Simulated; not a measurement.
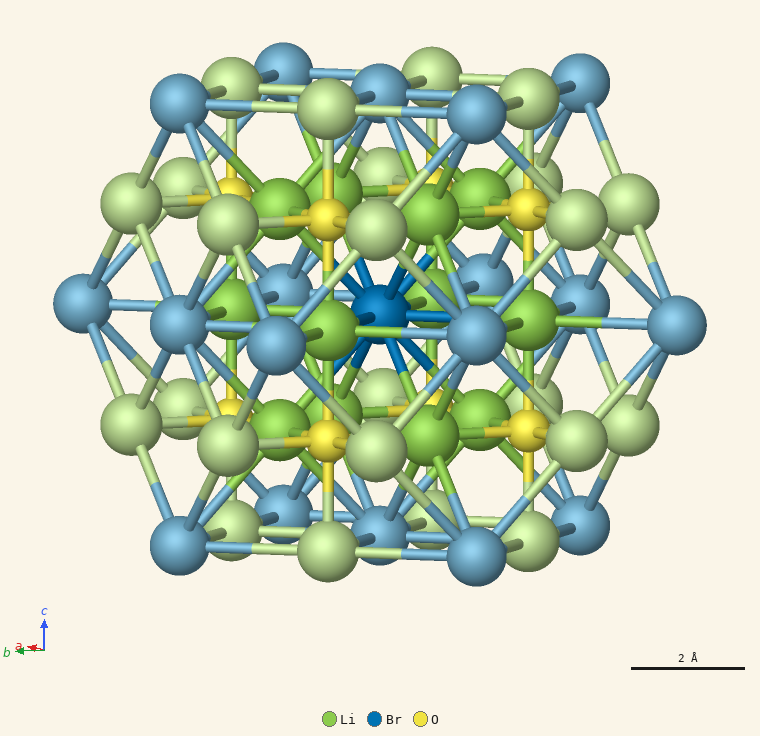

**Figure 1.** The structure as given in the input (ball-and-stick view of the cell of the calculation, seen at an oblique angle; neighbours outside the cell are drawn fainter). An atom can appear more than once, as a periodic image.

# Li₃BrO: band-structure calculation

The run: band-structure calculation of Li₃BrO (Pm-3m, 5 atoms in the cell). Method and program: DFT, r2SCAN, plane waves, PAW, no spin polarisation.

The structure derives from an entry of the Crystallography Open Database. The geometry comes from this level: r2SCAN (a point of a series of strains).

**Input**
```yaml
crystal:
  lattice:
    - [3.9522391284, 0.0, 0.0]
    - [0.0, 3.9522391284, 0.0]
    - [0.0, 0.0, 3.9522391284]
  atoms:
    - { symbol: Li, position: [0.5, 0.0, 0.0] }
    - { symbol: Li, position: [0.0, 0.5, 0.0] }
    - { symbol: Li, position: [0.0, 0.0, 0.5] }
    - { symbol: Br, position: [0.5, 0.5, 0.5] }
    - { symbol: O, position: [0.0, 0.0, 0.0] }
kpoints:
  mp_grid: { grid: [6, 6, 6] }
  band_path:
    path:
      - [0.0, 0.0, 0.0]
      - [0.0, 0.5, 0.0]
      - [0.5, 0.5, 0.0]
      - [0.5, 0.5, 0.5]
      - [0.0, 0.5, 0.5]
    npoints: 1
hamiltonian:
  xc: r2scan
scf:
  occupations: { method: fixed }
  n_extra_bands: 5
output:
  forces: true
  stress: true
  eigenvalues: true
  write_density: true
  write_potential: true
  elf: true
  volumetric_format: npy
```

Command:
```bash
dft run input.yaml --threads 4 --pin off --max-ram 4608MiB --backend cpu --events-out ev --progress --plain --runs-dir out
```

**Output**
```
scf.n_extra_bands = 5 over 11 filled bands (N_el = 22.0): the run solves 16 bands
Engine: dft, aarch64-unknown-linux-gnu
Pseudopotentials: kind: paw
Pseudopotential: Li, paw, valence charge 3, recommended cutoff 500 eV (meta_gga), Li.paw
Pseudopotential: Br, paw, valence charge 7, recommended cutoff 500 eV (meta_gga), Br.paw
Pseudopotential: O, paw, valence charge 6, recommended cutoff 500 eV (meta_gga), O.paw
Functional definition: r2SCAN
  parameter k0 = 0.174
  parameter k1 = 0.065
  parameter a1 = 4.9479
  exchange = r2scan_x(k0 = k0, k1 = k1, a1 = a1)
  correlation = r2scan_c
Crystal: 5 atoms, lattice volume = 61.735 Å³
Basis set: ecut = 500 eV, 1551 PW (Γ), exchange–correlation on 120×120×120 points (64 copies of the dense FFT grid, shifted against one another)
Bands: 16, of which v1, the nominal top of the filled ones, is band 11 counted from 1 (10 counted from 0)
Symmetry: 48 space group operations
Space group: Pm-3m (ITA 221), of the structure as read, at distance tolerance 4.0e-5 Å
k-points: 20 of 216
Non-local potential: Li, projectors of the file, l = 0: 3, l = 1: 2, l = 2: 1
Non-local potential: Br, projectors of the file, l = 0: 2, l = 1: 2, l = 2: 2
Non-local potential: O, projectors of the file, l = 0: 2, l = 1: 2, l = 2: 1
PAW form: soft (Blöchl's): semilocal exchange-correlation on the pseudo side does not see the compensation charge
PAW frozen core: Br, regenerated for the run's functional (the file was generated under x = pbe(κ = 0.804, μ = 0.2195149727645171), c = pbe(β = 0.06672455060314922))
PAW frozen core: O, regenerated for the run's functional (the file was generated under x = pbe(κ = 0.804, μ = 0.2195149727645171), c = pbe(β = 0.06672455060314922))
PAW one-centre angular grid: Li, 302 points (default); XC on 327 of its mesh's 2665 points in the sphere
PAW one-centre angular grid: Br, 302 points (default); XC on 160 Gauss nodes
PAW one-centre angular grid: O, 302 points (default); XC on 160 Gauss nodes
Initial density: superposition of atomic densities (neutral atoms: chi_scale 0, normalization atom), corrected by the library's trained network
Initial wavefunctions: pseudopotential atomic-orbital guess
Functional: x = r2scan, c = r2scan; τ floored in thin density (d = 2e-4 eV/Å³)
SCF iter   1: F=—  HF=-3983.356274 eV  |F-HF|=—  |Δ(HF+E_count)|=         —  Δρ=5.78e-3  dr2=2.63e-2  dr2_τ=6.14e-2  ethr=1.77e-3  ⟨swp⟩=5.2  Hψ=1493  notcnv=0  defer=52
preconditioner: auto → Resta (q_TF=auto, 2.297 Å⁻¹)  ε∞=2.9  [insulator: Δε(μ)=5.327 eV  Ē_g=13.723 eV  n_scr=18 (ndim 8)  ℏωp=18.9 eV  f_vac=0.000  ε∞_Penn≈2.9]
SCF iter   2: F=—  HF=-3983.474387 eV  |F-HF|=—  |Δ(HF+E_count)|=   1.18e-1  Δρ=3.25e-3  dr2=4.40e-3  dr2_τ=5.95e-4  ethr=1.20e-4  ⟨swp⟩=2.5  Hψ=704  notcnv=0  defer=53
SCF iter   3: F=—  HF=-3983.474359 eV  |F-HF|=—  |Δ(HF+E_count)|=   2.77e-5  Δρ=1.04e-3  dr2=7.25e-4  dr2_τ=4.95e-5  ethr=2.00e-5  ⟨swp⟩=2.0  Hψ=345  notcnv=0  defer=55
SCF iter   4: F=—  HF=-3983.474334 eV  |F-HF|=—  |Δ(HF+E_count)|=   2.44e-5  Δρ=2.96e-4  dr2=4.45e-5  dr2_τ=4.79e-6  ethr=3.29e-6  ⟨swp⟩=2.6  Hψ=474  notcnv=0  defer=55
SCF iter   5: F=—  HF=-3983.474332 eV  |F-HF|=—  |Δ(HF+E_count)|=   2.36e-6  Δρ=7.06e-5  dr2=2.80e-6  dr2_τ=3.88e-7  ethr=2.02e-7  ⟨swp⟩=2.1  Hψ=430  notcnv=0  defer=22
SCF iter   6: F=—  HF=-3983.474333 eV  |F-HF|=—  |Δ(HF+E_count)|=   6.25e-7  Δρ=1.96e-5  dr2=2.60e-7  dr2_τ=1.33e-8  ethr=1.27e-8  ⟨swp⟩=2.1  Hψ=387  notcnv=0  defer=22
SCF iter   7: F=-3983.474333 eV  HF=-3983.474333 eV  |F-HF|=2.06e-10  |Δ(HF+E_count)|=   1.86e-8  Δρ=1.75e-6  dr2=1.51e-9  dr2_τ=1.27e-10  ethr=4.55e-10  ⟨swp⟩=15.1  Hψ=2448  notcnv=0
SCF 1 converged in 7 iterations: F = -3983.474333 eV  dr2 = 1.51e-9
  greatest PAW one-centre occupation: 0.999 electrons in one spin orbital (limit 2), on the Li atom at site 0 (counted from 0), in its partial waves of l = 0
```

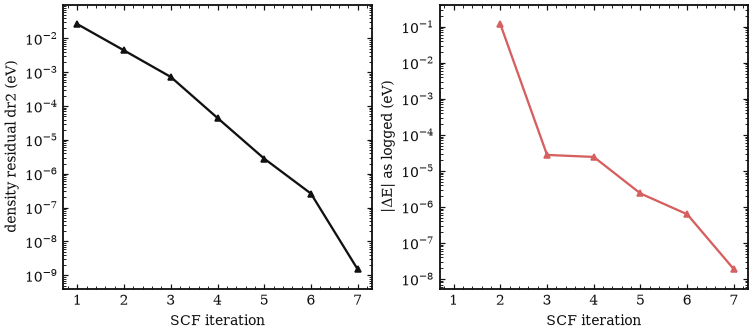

**Figure 2.** Convergence of the self-consistent field: density residual dr2 and size of the energy change against the SCF iteration. The residual falls at every step.

```
NSCF: frozen V_eff on 5 k-points
SCF converged after 7 iterations
Free energy (F): -3983.474333 eV
Harris-Foulkes:  -3983.474333 eV  (|F-HF|=2.06e-10)
Internal energy: -3983.474333 eV  (E = F + TS)
E sigma→0 (E₀):  -3983.474333 eV
Fermi energy:    3.550465 eV
--- Per-component energies (eV) ---
  E_band       = -277.964559
  E_kinetic    = 380.643989
  E_local      = -904.666434  (includes V_loc(G=0)·N_el)
  E_nonlocal   = 18.017431
  E_hartree    = 289.005910
  E_xc         = -359.249442
  E_vxc        = -270.508159  (∫ρ·V_xc dr)
  E_paw        = -2495.537068  (= ΣΔE_a)
  E_vpaw       = -95.239980  (= ΣTr[D̂ρ^β])
  E_aug_tail   = 0.000851  (compensation charges beyond the density's cutoff)
  E_vtau       = 15.776602  (kinetic-family band-sum trace: ∫τ·v_τ [+ j·A + Jᵃ·Aᵃ] dr)
  E_ewald      = -911.499435
  E_core_change = -0.190135  (= ΣΔE_core)
  E_smearing   = -0.000000  (= −TS)
  E_closure    = 0.000000  (closes the sum)
  Σ components = -3983.474333   (vs F -3983.474333, Δ=0.00e0)
--- Forces (eV/Å), atoms counted from 1 ---
  atom   1  Li    -0.00000000    -0.00000000    -0.00000000
  atom   2  Li     0.00000000    -0.00000000    -0.00000000
  atom   3  Li     0.00000000     0.00000000    -0.00000000
  atom   4  Br     0.00000000     0.00000000    -0.00000000
  atom   5  O     -0.00000000     0.00000000    -0.00000000
  max |Σ_I F_I| component: 6.82e-30 eV/Å
--- Stress (GPa, compression-positive) ---
        0.024441      -0.000000      -0.000000
        0.000000       0.024441       0.000000
        0.000000       0.000000       0.024441
  P = ⅓ Tr σ = 0.0244 GPa (0.244 kbar)
--- Band table (eV; the first three rows and the last of 20) ---
  k-point 0: bands = ["-41.5351", "-41.4791", "-41.4791", "-12.5391", "-11.4378", "0.4884", "0.4884", "0.4884", "3.1337", "3.1337", "3.1337", "8.9467", "10.3284", "10.3284", "15.9138", "15.9138"]
  k-point 1: bands = ["-41.5316", "-41.4822", "-41.4790", "-12.4988", "-11.4765", "0.3165", "0.6284", "0.6284", "2.8986", "2.9985", "2.9985", "9.3980", "10.2101", "11.1608", "14.1403", "14.1403"]
  k-point 2: bands = ["-41.5229", "-41.4904", "-41.4789", "-12.4088", "-11.5620", "-0.0523", "0.9880", "0.9880", "2.6185", "2.6406", "2.6406", "9.9927", "10.1099", "12.9585", "12.9585", "13.3002"]
  k-point 19: bands = ["-41.4963", "-41.4963", "-41.4963", "-12.4632", "-11.2716", "-0.2686", "-0.2686", "-0.2686", "2.6718", "2.6718", "2.6718", "12.3180", "12.3180", "12.3180", "13.9248", "13.9248"]
```

**File bands.tsv**
```
# k_distance	band_0	band_1	band_2	band_3	band_4	band_5	band_6	band_7	band_8	band_9	band_10	band_11	band_12	band_13	band_14	band_15
# fermi_ev = 3.550465
# lock_threshold_ev = 1e-6
# [0, 0, 0] at k_distance = 0.000000
# [0, 0.5, 0] at k_distance = 0.794889
# [0.5, 0.5, 0] at k_distance = 1.589779
# [0.5, 0.5, 0.5] at k_distance = 2.384668
# [0, 0.5, 0.5] at k_distance = 3.179557
# levels_relative_to = fermi_ev
# free_energy_ev = -3983.474333
# largest_residual_norms_ev = 1.141e-3 8.055e-4 1.214e-3 6.183e-4 1.207e-3 9.592e-4 1.308e-3 1.629e-3 8.007e-4 1.216e-3 1.581e-3 1.243e-3 9.186e-4 9.349e-4 1.266e-3 1.520e-3
0.000000	-45.085524	-45.029529	-45.029529	-16.089596	-14.988248	-3.062087	-3.062087	-3.062087	-0.416759	-0.416759	-0.416759	5.396281	6.777972	6.777972	12.363289	12.363289
0.794889	-45.066488	-45.047386	-45.029301	-15.907604	-15.161460	-3.791252	-2.291846	-2.291846	-1.183811	-1.183811	-1.016329	6.341716	6.945581	9.034119	9.034119	10.542822
1.589779	-45.047613	-45.047060	-45.047060	-15.956622	-14.999673	-4.230657	-4.230657	-2.017683	-0.987421	0.000000	0.000000	5.169510	6.676560	7.984115	7.984115	11.926991
2.384668	-45.046747	-45.046747	-45.046747	-16.013686	-14.822044	-3.819090	-3.819090	-3.819090	-0.878699	-0.878699	-0.878699	8.767528	8.767528	8.767528	10.374315	10.374315
3.179557	-45.047613	-45.047060	-45.047060	-15.956622	-14.999673	-4.230657	-4.230657	-2.017683	-0.987421	0.000000	0.000000	5.169510	6.676560	7.984115	7.984115	11.926991
```

**File rho_z.tsv**
```
# z_ang	rho[e/angstrom^3]
# format = dft-planar-average/11
# lattice	3.952239128	0.000000000	0.000000000
# lattice	0.000000000	3.952239128	0.000000000
# lattice	0.000000000	0.000000000	3.952239128
# sites	5
# site	3	1.976119564	0.000000000	0.000000000
# site	3	0.000000000	1.976119564	0.000000000
# site	3	0.000000000	0.000000000	1.976119564
# site	35	1.976119564	1.976119564	1.976119564
# site	8	0.000000000	0.000000000	0.000000000
0.000000	9.200072e-1
0.131741	8.332615e-1
0.263483	6.242524e-1
0.395224	4.038822e-1
0.526965	2.542387e-1
0.658707	1.819364e-1
0.790448	1.531480e-1
0.922189	1.484115e-1
1.053930	1.624473e-1
1.185672	1.905031e-1
1.317413	2.264918e-1
1.449154	2.675044e-1
1.580896	3.227695e-1
1.712637	3.971966e-1
1.844378	4.693738e-1
1.976120	5.000587e-1
2.107861	4.693738e-1
2.239602	3.971966e-1
2.371343	3.227695e-1
2.503085	2.675044e-1
2.634826	2.264918e-1
2.766567	1.905031e-1
2.898309	1.624473e-1
3.030050	1.484115e-1
3.161791	1.531480e-1
3.293533	1.819364e-1
3.425274	2.542387e-1
3.557015	4.038822e-1
3.688757	6.242524e-1
3.820498	8.332615e-1
```

**File v_z.tsv**
```
# z_ang	v_es[eV]	v_tot[eV]
# format = dft-planar-average/11
# xc	r2scan
# density_cutoff_ev	2000
# datasets	Li=:simpson_from_first_knot:soft	Br=:simpson_from_first_knot:soft:shift=0	O=:simpson_from_first_knot:soft:shift=0
# lattice	3.952239128	0.000000000	0.000000000
# lattice	0.000000000	3.952239128	0.000000000
# lattice	0.000000000	0.000000000	3.952239128
# sites	5
# site	3	1.976119564	0.000000000	0.000000000
# site	3	0.000000000	1.976119564	0.000000000
# site	3	0.000000000	0.000000000	1.976119564
# site	35	1.976119564	1.976119564	1.976119564
# site	8	0.000000000	0.000000000	0.000000000
0.000000	-1.845595e0	-1.239244e1
0.131741	-1.341675e0	-1.181667e1
0.263483	1.059226e-2	-9.983133e0
0.395224	1.860382e0	-7.380636e0
0.526965	3.869654e0	-4.724595e0
0.658707	5.597423e0	-2.797479e0
0.790448	6.327953e0	-1.993168e0
0.922189	6.296546e0	-2.001955e0
1.053930	5.876160e0	-2.437922e0
1.185672	4.766343e0	-3.760656e0
1.317413	2.815720e0	-6.343507e0
1.449154	3.179221e-1	-9.286742e0
1.580896	-2.121658e0	-1.233100e1
1.712637	-4.099380e0	-1.513084e1
1.844378	-5.377084e0	-1.700832e1
1.976120	-5.824982e0	-1.767269e1
2.107861	-5.377084e0	-1.700832e1
2.239602	-4.099380e0	-1.513084e1
2.371343	-2.121658e0	-1.233100e1
2.503085	3.179221e-1	-9.286742e0
2.634826	2.815720e0	-6.343507e0
2.766567	4.766343e0	-3.760656e0
2.898309	5.876160e0	-2.437922e0
3.030050	6.296546e0	-2.001955e0
3.161791	6.327953e0	-1.993168e0
3.293533	5.597423e0	-2.797479e0
3.425274	3.869654e0	-4.724595e0
3.557015	1.860382e0	-7.380636e0
3.688757	1.059226e-2	-9.983133e0
3.820498	-1.341675e0	-1.181667e1
```

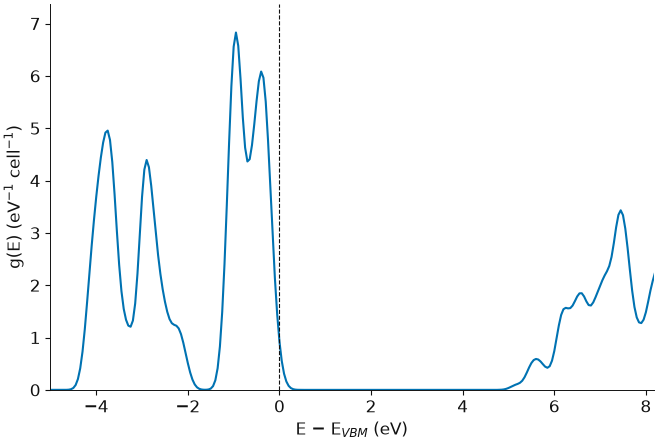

**Figure 3.** Density of states (the curve is built from the levels of the k mesh with Gaussians 0.3 eV wide, which also blur the band edges), with energies from the valence-band top. There is a gap of 5.17 eV on the k-point mesh. Small ripples come from the finite k-point mesh.

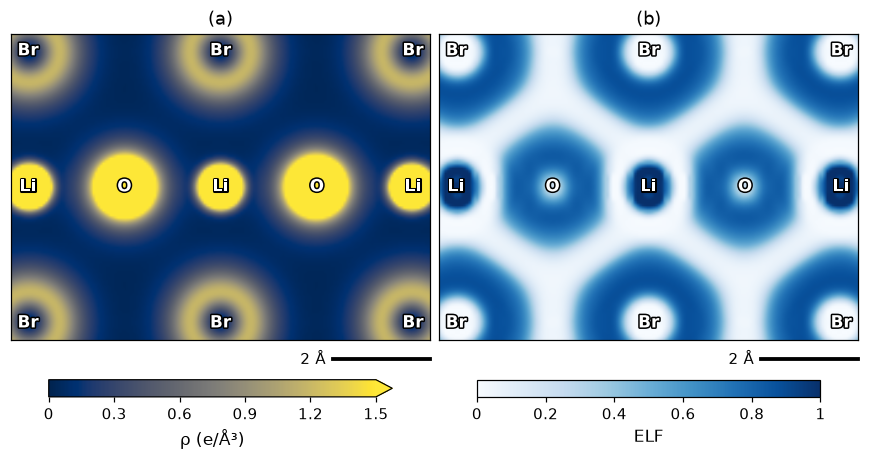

**Figure 4.** (a) valence electron density; (b) electron localisation function on the (11̄0) plane of the conventional cell. Atoms in the plane: Li, Br and O. Li–O (1.98 Å): ρ at the midpoint is about 0.38 e/Å³; the ELF is about 0.60 at the midpoint. Li–Br (2.79 Å): ρ at the midpoint is about 0.18 e/Å³; the ELF is about 0.65 at the midpoint, which marks a closed-shell, largely ionic contact. Away from the nuclei the density in this plane falls to 0.04 e/Å³ at its lowest. The strong features right at Li lie inside the PAW spheres (semicore, d or f shells) and say nothing about bonding. Core electrons are frozen (PAW), so the fields are smoothed inside the atomic spheres.

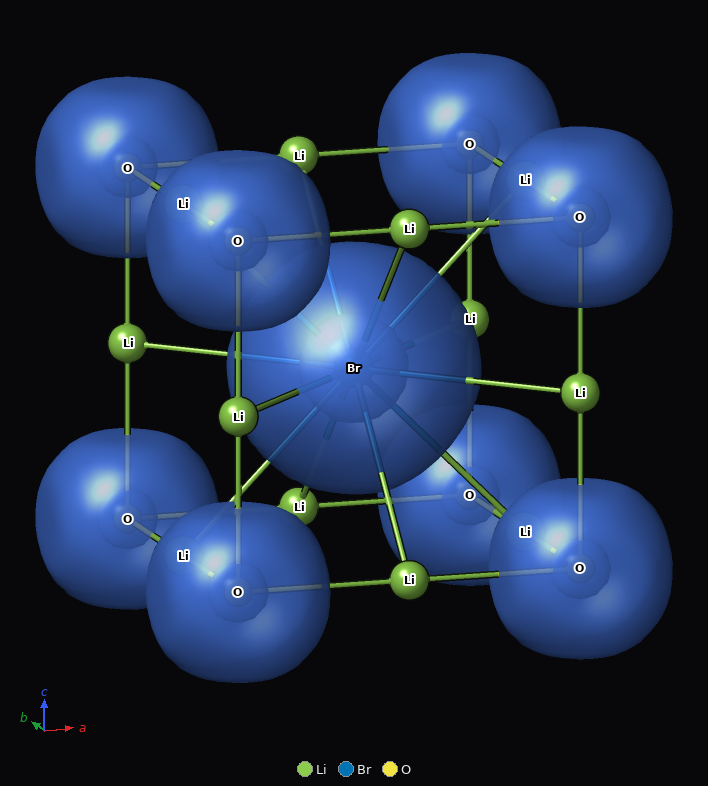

**Figure 5.** Isosurface of the electron localisation function at 0.65 (blue), seen slightly off an axis. Core shells and regions of very low density are left out. Sticks mark near contacts. The outline is the cell set on symmetry axes. Profiles from the grid: Li–O (1.98 Å): the ELF is about 0.60 at the midpoint. Li–Br (2.79 Å): the ELF is about 0.65 at the midpoint (two separate closed shells).

**Summary**

- outcome: converged
- space group (tolerance 0.01 Å): Pm-3m (221)
- electrons treated: 22
- free energy: −3983.4743 eV
- Fermi energy: 3.550 eV
- gap on the k-point mesh: 5.17 eV
- pressure: 0.02 GPa
- largest force (length of the vector): under 0.001 eV/Å
- hardware: 4 threads of Arm Neoverse N1, 24 GiB of memory available, shared host
- wall time: 2.5 s (CPU time 8.6 s)
- peak memory: 0.44 GiB
